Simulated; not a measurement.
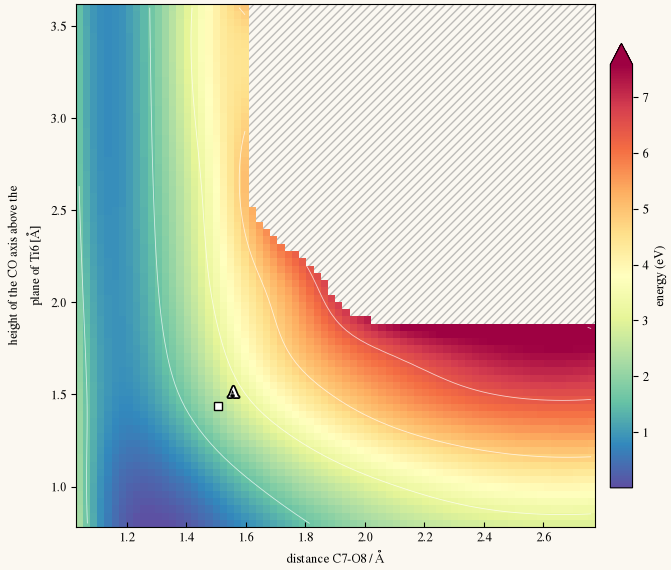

CO on a Ti(111) slab cut from the Im-3m phase, its upper half relaxed before the scan (6 atoms of substrate and one adsorbate in a 1 × 1 cell). CO lies flat over one site of a rigid substrate while its bond length and height are varied; it sits over a bridge site, heights counted from the top plane, its axis along a direction equivalent to the long diagonal of the hexagonal surface cell. First axis: distance C7-O8. Second axis: height of the CO axis above the plane of Ti6. The grid has 8 × 8 points. At 15 points there is no value (left out: too close to the surface, or the stretched molecule far from it). Points are written as (first, second). All energies are given in eV relative to the lowest grid point. The runs have no spin polarisation; a magnetic state may lie lower. Theory: DFT PBE, scalar-relativistic, plane waves, PAW. Settings: cutoff 420 eV, k-mesh 6×6×1, gaussian smearing 0.1 eV, no spin polarisation.

Drawn: a smooth colour map with a few white contour lines, one colour for all values above the top of the scale, hatched blanks where no value was computed, the point A. Between grid points the surface is interpolated.

Question: Is A at rest? If not, where is it pushed?

Answer: A, at (1.508 Å, 1.44 Å), is not a stationary point. The computed force is 6.8 eV for each Å towards smaller values of distance C7-O8 and 2.7 eV for each Å towards smaller values of the second coordinate.

PAW datasets: the set soft_1.

The run behind this (8 atoms in its input) took 38 min of wall time on one thread of Arm Neoverse V1. Command: `dft run input.yaml --threads 1 --pin off --max-ram 3072MiB --backend cpu --events-out ev --progress --plain --runs-dir out`. The host was shared, and the program was a development build.
